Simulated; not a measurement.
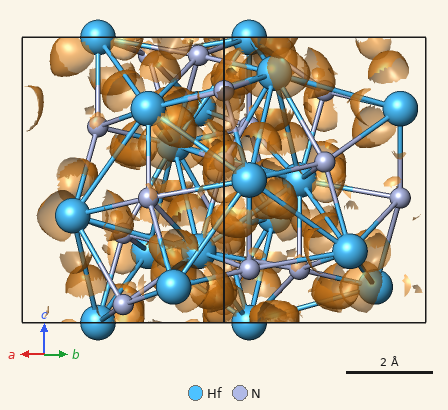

The picture shows: Hf₃N₄. Where the extra electron sits when 0.5 electron is added to the 14-atom cell of the calculation (uniform compensating background, atoms fixed); the change of density for each carrier, counted positive where the carrier is: orange surfaces at +0.01, none at −0.01 1/Å³, in the conventional cell seen along [110] (the regions close to the nuclei are left out). Cores are masked to 1.0 Å (Hf) and 0.6 Å (N).

Space group I-43d; the calculation finds a residual pressure of about 2 GPa at this fixed cell.

The calculation used an electronic-structure code, DFT r2SCAN, scalar-relativistic, plane waves, PAW.

The plotted fields are those of the smooth pseudo-waves, so they aren't physical inside the PAW spheres.

Where does the doped charge go?

Answer. Summed over atomic cells sized by the Bader volumes, the added electron divides as Hf about 50 % and N about 50 %; the most favoured element is Hf, which fills 40 % of the volume.
Over the whole cell, outside the cores, it is densest at the edge of the masked core of Hf.
The counter-flow of charge adds up to under 0.1 e for each carrier.
These are shares of the net change, screening included; the states that take the carrier can be more concentrated.

Run times: 46 s (electron) and 47 s (base cell), on 4 threads of Intel(R) Xeon(R) Platinum 8488C (Sapphire Rapids), on a shared host.
